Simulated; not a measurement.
System: BeSO4, space group I-4 (No. 82), 6 atoms in the cell.

```
Be S O
1.0
    -2.30207    2.30207    3.48912
     2.30207   -2.30207    3.48912
     2.30207    2.30207   -3.48912
Be S O
1 1 4
Direct
  0.75000 0.25000 0.50000
  0.00000 0.00000 0.00000
  0.35416 0.99196 0.10614
  0.00804 0.11417 0.36220
  0.88583 0.24803 0.89386
  0.75197 0.64584 0.63780
```

Method: DFT PBE, scalar-relativistic, plane waves, PAW, no spin polarisation, 8×8×8 k mesh, 420 eV cutoff, Gaussian smearing of 0.02 eV.

Predict the main features of the band structure and density of states. The path is Γ–X–P–N–Γ–M–S|S0–Γ|X–R|G–M.

The material is gapped. The gap along this path is 6.90 eV and indirect, from the valence-band top at N to the conduction-band bottom at Γ; the smallest direct gap is 7.01 eV, at Γ. The top valence level at N is a single band, not degenerate (spin aside). The top valence band spans 0.1 eV and the lowest conduction band 2.2 eV; the flat valence band points to heavy, poorly mobile holes. The direct gaps are 8.63 eV at X, 8.49 eV at N and 7.01 eV at Γ.

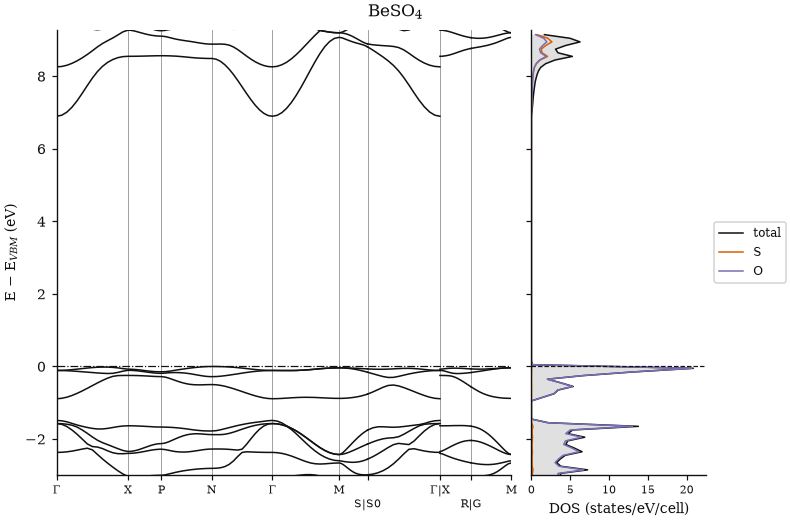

Band structure and density of states. Energies are counted from the top of the valence band. The partial curves are projected on Löwdin-orthogonalised atomic shells.

The PBE single point behind this (6 atoms in its input) took 2.4 min on one thread of Arm Neoverse V2. Command: `dft run input.yaml --threads 1 --pin off --max-ram 2560MiB --backend cpu --events-out ev --progress --plain --runs-dir out`. The host was shared, so the time is rough. The program was a development build.
